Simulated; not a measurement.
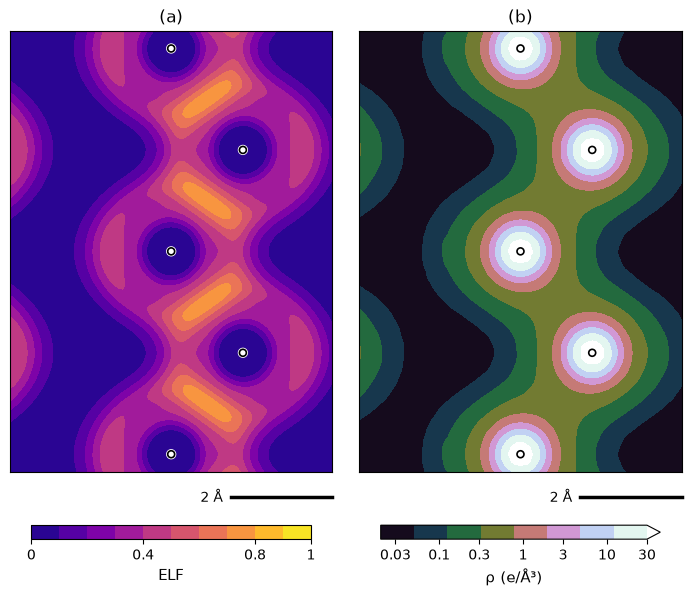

*Ge. (a) ELF; (b) valence pseudo-density on the (101) plane of the conventional cell. Circles mark the nuclei in the plane (Ge).*

Space group Fddd; changed on purpose from its base cell (strain -0.0200 x Voigt [1, -1, 0, 0, 0, 0], atoms carried along).

All numbers below come from DFT PBEsol, scalar-relativistic, plane waves, PAW.

Core electrons are frozen (PAW), and the valence fields are smoothed inside the atomic spheres.

Input

```
crystal:
  lattice:
    - [0.0, 2.8853454, 2.82877]
    - [2.7721946, 0.0, 2.82877]
    - [2.7721946, 2.8853454, 0.0]
  atoms:
    - { symbol: Ge, position: [0.5, 0.5, 0.5] }
    - { symbol: Ge, position: [0.75, 0.75, 0.75] }
basis:
  ecutwfc: 420
kpoints:
  mp_grid: { grid: [14, 14, 14] }
hamiltonian:
  xc: pbesol
scf:
  occupations: { method: gaussian, width: 0.15 }
output:
  forces: true
  stress: true
  eigenvalues: true
  write_density: true
  write_potential: true
  elf: true
  volumetric_format: npy
```

Run with:

```sh
dft run input.yaml --threads 1 --pin off --max-ram 2560MiB --backend cpu --events-out ev --progress --plain --runs-dir out
```

Below, planes, directions and counts refer to the conventional cell (a = 5.54 Å, b = 5.66 Å, c = 5.77 Å, α = 90.00°, β = 90.00°, γ = 90.00°).

Describe what can be read from this map.

Answer. The plane passes through Ge nuclei.
Ge–Ge (2.45 Å): the density is about 0.5 e/Å³ at the midpoint; the ELF peaks at about 0.75 between the atoms, as expected for a covalent bond.
Between the atoms the lowest density in this plane is 0.02 e/Å³.

Time and hardware: the PBEsol single point behind this (2 atoms in its input) needed 12 s of wall time on one thread of Intel Xeon 6975P-C (Granite Rapids), with a peak memory of 0.57 GiB. The host was shared, and the program was a development build.
